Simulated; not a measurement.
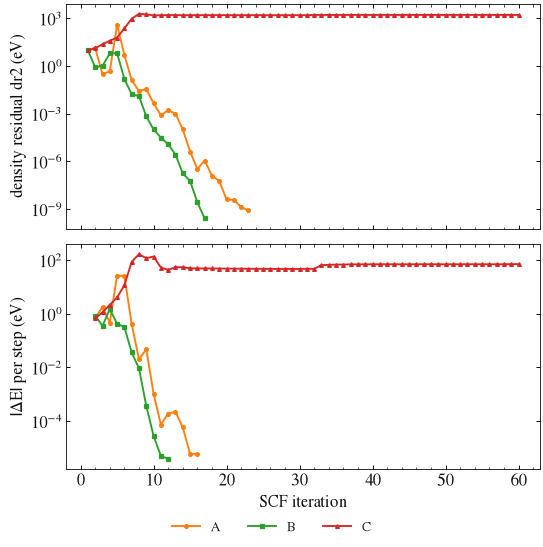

Several SCF runs on one cell, each with SCF settings of its own.
System: NiS (R3m, 6 atoms in the cell).
Method: DFT, PBE, PAW, plane waves, scalar-relativistic; cutoff 420 eV, 6×6×6 k-mesh, Fermi–Dirac smearing of 0.02 eV, collinear spins.

**Match the curves to the settings.**
1. linear mixing, beta 0.3, no preconditioner
2. default SCF settings
3. MSR1 mixing, preconditioner resta (dropped by the program for a metal)

A is 3 (MSR1 mixing, preconditioner resta (dropped by the program for a metal)): it converged in 23 iterations.
B is 2 (default SCF settings): it converged in 17 iterations.
C is 1 (linear mixing, beta 0.3, no preconditioner): it stopped unconverged after 60 (the residual grew by about 2 orders of magnitude and ended in a two-step oscillation).

Cost: 3 timed runs behind this (inputs of 6 atoms; 1 unconverged or failed) lasted 54 s to 7.1 min of wall time each, on 2 threads of Arm Neoverse V2. The hosts were shared, so the times are rough. The program was a development build.
